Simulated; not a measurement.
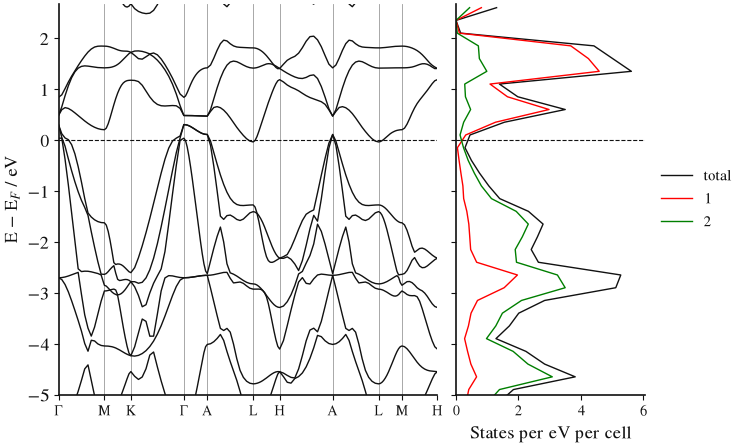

Band structure and density of states. Energies are counted from the Fermi level. The path runs straight from each named point to the next. The partial curves are projected on Löwdin-orthogonalised atomic shells.

Structure: TiSe₂, space group P-3m1, 3 atoms in the cell, a database entry, rescaled.

DFT with r2SCAN, PAW plane waves, no spin polarisation, 11×11×6 k mesh, Fermi-Dirac smearing of 0.1 eV.

**Assign each number in the legend. The candidates: Se, Ti.**

1 is Ti; 2 is Se.

**Does this material conduct, going by its bands?**

A metal: bands cross the Fermi level along this path.

Time and hardware: the run behind this (3 atoms in its input) took 61 s on one thread of Arm Neoverse V1, with a peak memory of 0.57 GiB. The host was shared, and the program was a development build.
